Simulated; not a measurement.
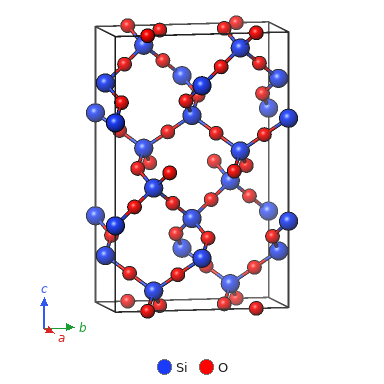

System: SiO₂, space group Fddd (No. 70). The picture shows the conventional cell.

The given structure:
```
CELL_PARAMETERS angstrom
0.00000 4.71679 7.36560
2.35720 0.00000 7.36560
2.35720 4.71679 0.00000
ATOMIC_POSITIONS crystal
Si 0.56315 0.56315 0.93685
Si 0.31315 0.31315 0.68685
Si 0.68685 0.68685 0.31315
Si 0.93685 0.93685 0.56315
O 0.62500 0.12500 0.62500
O 0.62500 0.62500 0.12500
O 0.62500 0.62500 0.62500
O 0.12500 0.62500 0.62500
O 0.18622 0.81378 0.18622
O 0.81378 0.18622 0.81378
O 0.43622 0.06378 0.43622
O 0.06378 0.43622 0.06378
```

One of the inputs:
```
crystal:
  lattice:
    - [0.0, 4.71625711, 7.3627753715]
    - [2.3595806657, 0.0, 7.3627753715]
    - [2.3595806657, 4.71625711, 0.0]
  atoms:
    - { symbol: Si, position: [0.56323108, 0.56323108, 0.93676892] }
    - { symbol: Si, position: [0.31323108, 0.31323108, 0.68676892] }
    - { symbol: Si, position: [0.68676892, 0.68676892, 0.31323108] }
    - { symbol: Si, position: [0.93676892, 0.93676892, 0.56323108] }
    - { symbol: O, position: [0.625, 0.125, 0.625] }
    - { symbol: O, position: [0.625, 0.625, 0.125] }
    - { symbol: O, position: [0.625, 0.625, 0.625] }
    - { symbol: O, position: [0.125, 0.625, 0.625] }
    - { symbol: O, position: [0.1865604, 0.8134396, 0.1865604] }
    - { symbol: O, position: [0.8134396, 0.1865604, 0.8134396] }
    - { symbol: O, position: [0.4365604, 0.0634396, 0.4365604] }
    - { symbol: O, position: [0.0634396, 0.4365604, 0.0634396] }
basis:
  ecutwfc: 500
kpoints:
  mp_grid: { grid: [6, 6, 6] }
hamiltonian:
  xc: r2scan
scf:
  occupations: { method: gaussian, width: 0.02 }
output:
  forces: true
  stress: true
  eigenvalues: true
  write_density: true
  write_potential: true
  elf: true
  volumetric_format: npy
relax:
  adjacent_minimum: "off"
  f_tol: 0.005
  max_steps: 80
  cell: { stress_tol: 0.05 }
```

Command:
```bash
dft run input.yaml --threads 2 --pin off --max-ram 5120MiB --backend cpu --events-out ev --progress --plain --runs-dir out
```

Calculation: third-order Birch-Murnaghan fit to density functional energies at scaled volumes of the given relaxed cell, shape and atoms relaxed at each volume (as far as symmetry leaves them free); energies count from the fitted minimum; plane waves with PAW datasets, Γ-centred k mesh. Level: r2SCAN, no spin polarisation.

```json
{"setting": "wave cutoff", "value": "500 eV"}
{"setting": "k mesh", "value": "6×6×6"}
{"setting": "occupations", "value": "Gaussian"}
{"setting": "smearing width", "value": "0.02 eV"}
```

What does the calculation give for the energy above the minimum and pressure against volume? The volume takes the values 12.011, 12.421, 12.830, 13.239, 13.649, 14.058, 14.468, 15.014 Å³/atom.

A third-order Birch–Murnaghan fit gives V0 = 13.65 Å³/atom, B0 = 129 GPa. The energy above the minimum is 91.2 meV/atom at volume 12.011 Å³/atom and 49.1 meV/atom at 15.014 Å³/atom; the lowest computed point is at volume 13.649 Å³/atom (0.0 meV/atom). The pressure falls from 19.14 GPa at volume 12.011 Å³/atom to −10.88 GPa at 15.014 Å³/atom, and changes sign near 13.65 Å³/atom.

```csv
volume (Å³/atom),energy above the minimum (meV/atom),pressure (GPa)
12.011,91.2,19.14
12.421,49.5,13.60
12.830,21.2,8.59
13.239,5.1,4.08
13.649,0.0,0.00
14.058,4.8,-3.67
14.468,18.5,-6.98
15.014,49.1,-10.88
```

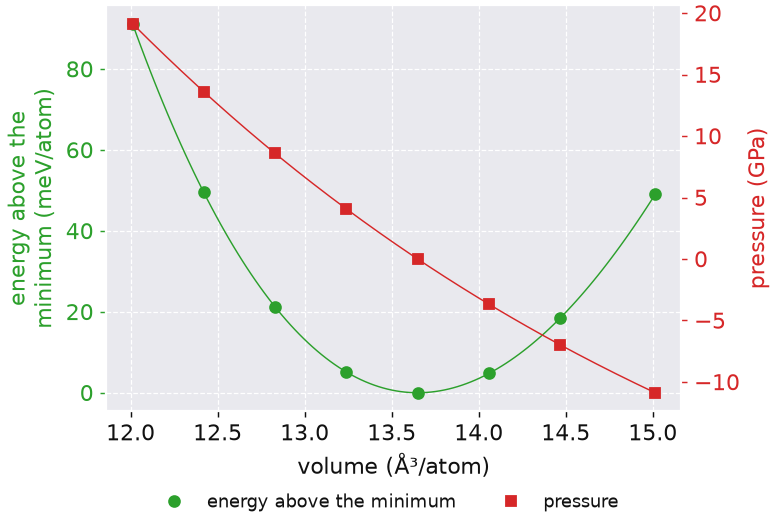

Wall-clock times with 12 atoms in the input, where recorded: r2SCAN cell relaxation, 2.5 min on 2 threads of AMD EPYC 7R43 (Zen 3); r2SCAN fixed-volume relaxation (7 runs), 2.8 to 3.3 min each on 2 threads of Arm Neoverse V1. This isn't a like-for-like benchmark. The hosts were shared with other jobs. The program was a development build.
